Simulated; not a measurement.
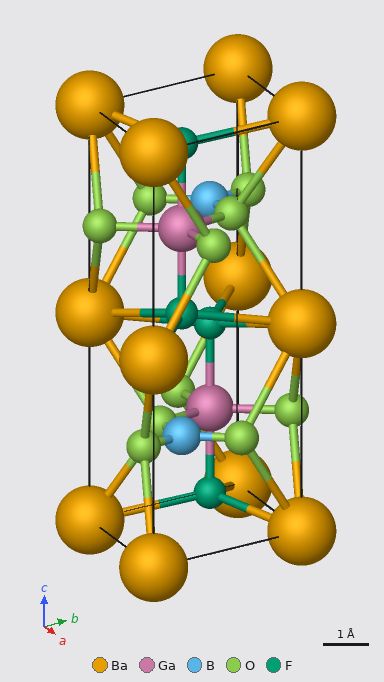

Structure drawing (ball-and-stick), viewed slightly off an axis. The box is the conventional unit cell; atoms on or close to its faces, edges and corners are drawn wherever they repeat.

Cell parameters: a = 4.907 Å, b = 4.907 Å, c = 9.620 Å, α = 90.00°, β = 90.00°, γ = 120.00°.

The composition is BaGaBO₃F₂.

Question: What is the Hermann-Mauguin symbol of the space group?

Answer: P6_3/m (No. 176), with Ba on 2b, Ga on 2c, B on 2d, O on 6h and F on 4f.

Question: What is Ga bonded to?

Answer: Three O and two F in a trigonal bipyramidal arrangement (about 1.9 Å to O, 2.0 Å to F).

Question: Describe the bonded network.

Answer: With all bonds counted the structure is a three-dimensional framework. Leaving out the bonds to Ba, what remains is GaBO3F2 layers parallel to (001).

The cell started as a structure as deposited in the Crystallography Open Database. Earlier steps of the study may have refined or changed the cell and positions. The program was used for an electronic-structure calculation on it.

At this level of theory the cell isn't at rest (compressed, at 4 GPa), so its distances can differ from those at equilibrium, the more so the softer the solid.

Run time: the run behind this (16 atoms in its input) took 15 s of wall time on one thread of Arm Neoverse V2. Launch command: `dft run input.yaml --threads 1 --pin off --max-ram 2560MiB --backend cpu --events-out ev --progress --plain --runs-dir out`. The host was shared with other jobs. The program was a development build.
